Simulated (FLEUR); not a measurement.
# Energy of AlAu along an even scaling of the cell

System: AlAu (2 atoms in the cell).
Method: Kohn-Sham DFT of a periodic cell, LDA, all-electron, no spin polarisation (FLEUR MaX-R8.1 (later development tree)).

The 5 runs differ only in the geometry, by an even scaling of the cell at fixed fractional positions. The structure derives from a Materials Project entry.

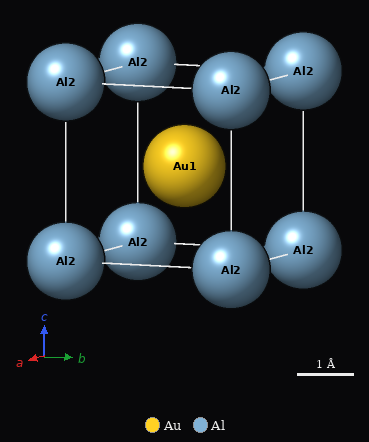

Figure 1. The structure of run 3 (spheres-only view of the cell of the calculation, seen slightly off an axis; atoms are numbered from 1 in the order of the input).

**Input of run 3**
```
<?xml version="1.0" encoding="UTF-8" standalone="no"?>
<fleurInput fleurInputVersion="0.39">
   <comment>
      AlAu                                                                                                
   </comment>
   <calculationSetup>
      <cutoffs Kmax="4.41" Gmax="13.7" GmaxXC="13.7" numbands="0"/>
      <scfLoop itmax="60" minDistance="0.00001" maxIterBroyd="15" imix="Anderson" alpha="0.05" precondParam="0.0" spinf="2.0" sdNocoIR="T"/>
      <coreElectrons ctail="T" frcor="F" kcrel="0" coretail_lmax="0"/>
      <xcFunctional name="vwn" relativisticCorrections="F"/>
      <magnetism jspins="1"/>
      <soc l_soc="F" theta="0.0" phi="0.0" spav="F"/>
      <expertModes spex="0" secvar="F"/>
      <geometryOptimization l_f="F" forcealpha="1.0" forcemix="BFGS" epsdisp="0.00001" epsforce="0.00001"/>
      <ldaU l_linMix="F" mixParam="0.05" spinf="1.0"/>
   </calculationSetup>
   <cell>
      <bzIntegration valenceElectrons="30.0" mode="hist" fermiSmearingEnergy="0.00183747">
         <kPointListSelection listName="default-1"/>
         <!-- k-points included here -->
         <xi:include xmlns:xi="http://www.w3.org/2001/XInclude" href="kpts.xml"> </xi:include>
      </bzIntegration>
      <!-- symmetry operations included here -->
      <xi:include xmlns:xi="http://www.w3.org/2001/XInclude" href="sym.xml"> </xi:include>
      <bulkLattice scale="1.0000000000">
         <bravaisMatrix>
            <row-1>    6.0923674215951733     0.0000000000000000     0.0000000000000000</row-1>
            <row-2>    0.0000000000000000     6.0923674215951733     0.0000000000000000</row-2>
            <row-3>    0.0000000000000000     0.0000000000000000     6.0923674215951733</row-3>
         </bravaisMatrix>
      </bulkLattice>
   </cell>
   <atomSpecies>
      <species name="Gold (Au)" element="Au" atomicNumber="79">
         <mtSphere radius="2.52" gridPoints="859" logIncrement="0.016"/>
         <atomicCutoffs lmax="10" lnonsphr="10"/>
         <electronConfig flipSpins="F">
            <coreConfig>(1s1/2) (2s1/2) (2p1/2) (2p3/2) (3s1/2) (3p1/2) (3p3/2) (4s1/2) (3d3/2) (3d5/2) (4p1/2) (4p3/2) (4d3/2) (4d5/2) (4f5/2) (4f7/2)</coreConfig>
            <valenceConfig>(5s1/2) (5p1/2) (5p3/2) (6s1/2) (5d3/2) (5d5/2)</valenceConfig>
            <stateOccupation state="(6s1/2)" spinUp="0.500000" spinDown="0.500000"/>
         </electronConfig>
         <energyParameters s="6" p="6" d="5" f="5"/>
         <lo type="SCLO" l="0" n="5" eDeriv="0"/>
         <lo type="SCLO" l="1" n="5" eDeriv="0"/>
         <lo type="SCLO" l="1" n="5" eDeriv="1"/>
         <lo type="SCLO" l="2" n="5" eDeriv="2"/>
         <lo type="SCLO" l="3" n="5" eDeriv="2"/>
      </species>
      <species name="Aluminum (Al)" element="Al" atomicNumber="13">
         <mtSphere radius="2.22" gridPoints="757" logIncrement="0.015"/>
         <atomicCutoffs lmax="9" lnonsphr="9"/>
         <electronConfig flipSpins="F">
            <coreConfig>(1s1/2)</coreConfig>
            <valenceConfig>(2s1/2) (2p1/2) (2p3/2) (3s1/2) (3p1/2) (3p3/2)</valenceConfig>
            <stateOccupation state="(3p1/2)" spinUp="0.166667" spinDown="0.166667"/>
            <stateOccupation state="(3p3/2)" spinUp="0.333333" spinDown="0.333333"/>
         </electronConfig>
         <energyParameters s="3" p="3" d="3" f="4"/>
         <lo type="SCLO" l="0" n="2" eDeriv="0"/>
         <lo type="SCLO" l="1" n="2" eDeriv="0"/>
         <lo type="SCLO" l="2" n="3" eDeriv="2"/>
         <lo type="SCLO" l="3" n="4" eDeriv="2"/>
      </species>
   </atomSpecies>
   <atomGroups>
      <atomGroup species="Gold (Au)">
         <relPos label="                   1">1.000/2.000 1.000/2.000 1.000/2.000</relPos>
         <force calculate="T" relaxXYZ="TTT"/>
      </atomGroup>
      <atomGroup species="Aluminum (Al)">
         <relPos label="                   2">.0000000000 .0000000000 .0000000000</relPos>
         <force calculate="T" relaxXYZ="TTT"/>
      </atomGroup>
   </atomGroups>
   <output dos="F" band="F" slice="F">
      <checks vchk="F" cdinf="F"/>
      <bandDOS minEnergy="-.5*Htr" maxEnergy="0.5*Htr" sigma="0.015" storeEVData="T"/>
      <vacuumDOS vacdos="F" integ="F" star="F" nstars="0" locx1="0.0" locy1="0.0" locx2="0.0" locy2="0.0" nstm="0" tworkf="0.0"/>
      <unfoldingBand unfoldBand="F" supercellX="1" supercellY="1" supercellZ="1"/>
      <plotting iplot="0" polar="F">
         <plot TwoD="T" vec1="  1.0  0.0  0.0" vec2="  0.0  1.0  0.0" vec3="  0.0  0.0  1.0" zero="  0.0  0.0  0.0" file="plot"/>
      </plotting>
      <chargeDensitySlicing numkpt="0" minEigenval="0.0" maxEigenval="0.0" nnne="0" pallst="F"/>
      <specialOutput eonly="F"/>
      <moessbauerParams electricFieldGradient="T" isomerShift="T" coreHyperfine="T" valenceHyperfine="T"/>
      <magneticCircularDichroism mcd="F" energyLo="-10.0" energyUp="0.0"/>
   </output>
  <!-- We include the file relax.xml here to enable relaxations (see documentation) -->
  <xi:include xmlns:xi="http://www.w3.org/2001/XInclude" href="relax.xml"> <xi:fallback/> </xi:include>
</fleurInput>
```

Command:
```bash
inpgen -f crystal.txt -profile fastHighL; fleur_MPI
```

Run 4 has the same physical settings and fractional positions; its lattice vectors (Å) are:
```
   3.266367    0.000000    0.000000
   0.000000    3.266367    0.000000
   0.000000    0.000000    3.266367
```

**Results, with one run withheld**

| run | volume per atom (Å³) | free energy per atom, from the lowest run given (meV) |
| --- | --- | --- |
| 1 | 15.749 | 0.00 |
| 2 | 16.084 | 4.95 |
| 3 | 16.755 | 29.70 |
| 4 | 17.425 | ? |
| 5 | 17.760 | 93.44 |

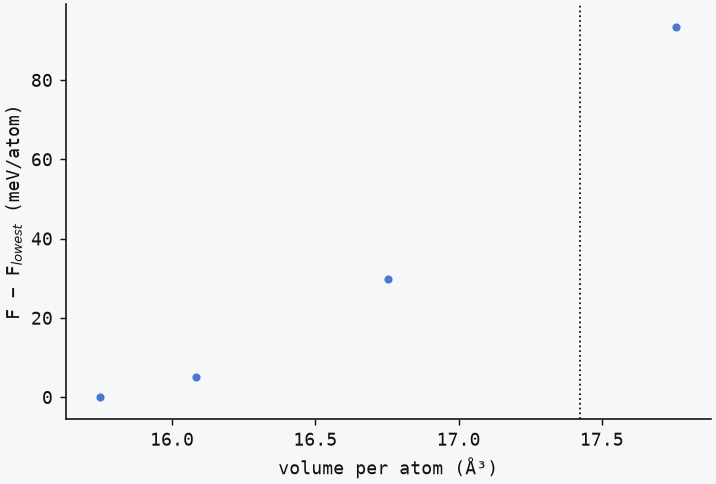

Figure 2. Free energy per atom of the runs given; the dotted line marks run 4.

What should run 4 give?

A quadratic polynomial in V^(−2/3) (the Birch–Murnaghan form), fitted to the 4 runs given, misses them by at most 0.27 meV per atom. With x = V^(−2/3) − 0.15393 Å⁻², it reads F = 20.688 − 6705.5 x + 5.2052e+05 x² (meV per atom). At run 4 it gives 69.00 meV per atom, and the run itself gives 69.34. The fit has no minimum inside this range.

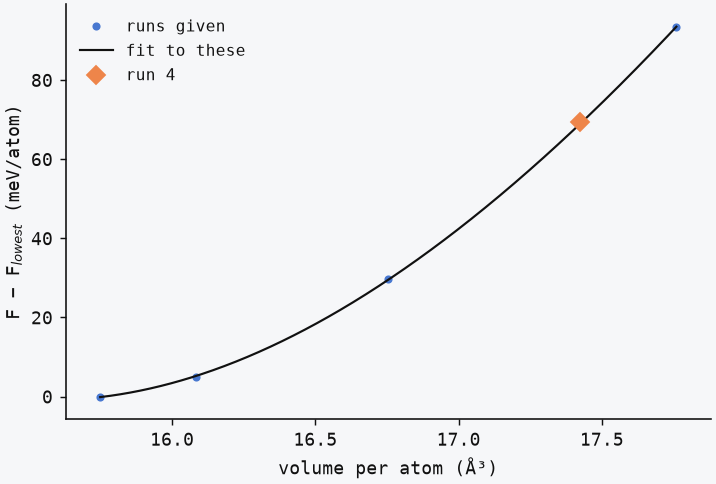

Figure 3. The fit and the withheld run.

**Output (run 4)**
```
Welcome to FLEUR        (www.flapw.de)
      MaX-Release 8.1          (www.max-centre.eu)

 ========== k-point set info ==========
 Selected k-point list: default-1
 k-point list type: mesh
 8 x 8 x 8
 Number of k points: 35

 ------------Calculation Setup---------------------------
 Number of MPI-tasks      :            1
 Number of PE/node        :            1
 Number of OMP-threads    :            1
 Most efficient MPI parallelization for:
           1           5           7          35
 Additional eigenvalue parallelization possible
 Number of basis functions:          430
 Approximate size of matrices (H+S) per k-point:         0.003 GB
 --------------------------------------------------------

 Iteration:     1   Distance:      16.26457960 me/bohr^3

 Iteration:     2   Distance:      13.97897775 me/bohr^3

 Iteration:     3   Distance:       6.05496597 me/bohr^3

 Iteration:     4   Distance:       4.18659371 me/bohr^3

 Iteration:     5   Distance:       1.79162968 me/bohr^3

 Iteration:     6   Distance:       0.92335677 me/bohr^3

 Iteration:     7   Distance:       0.18151797 me/bohr^3

 Iteration:     8   Distance:       0.06919447 me/bohr^3

 Iteration:     9   Distance:       0.09155467 me/bohr^3

 Iteration:    10   Distance:       0.01311415 me/bohr^3

 Iteration:    11   Distance:       0.00254715 me/bohr^3

 Iteration:    12   Distance:       0.00268766 me/bohr^3

 Iteration:    13   Distance:       0.00026587 me/bohr^3

 Iteration:    14   Distance:       0.00003241 me/bohr^3

 Iteration:    15   Distance:       0.00000739 me/bohr^3

 ********************************************************************
 Run finished successfully
 Stop message:
   all done
 ********************************************************************
```

Notes: Spin–orbit coupling is left out, which matters for Au.

Run times: 5 timed runs behind this (LDA equation of state; inputs of 2 atoms) took 26 to 31 s of wall time each (median 28 s), on one thread of Arm Neoverse V2. The hosts were shared with other jobs, which can slow a run.
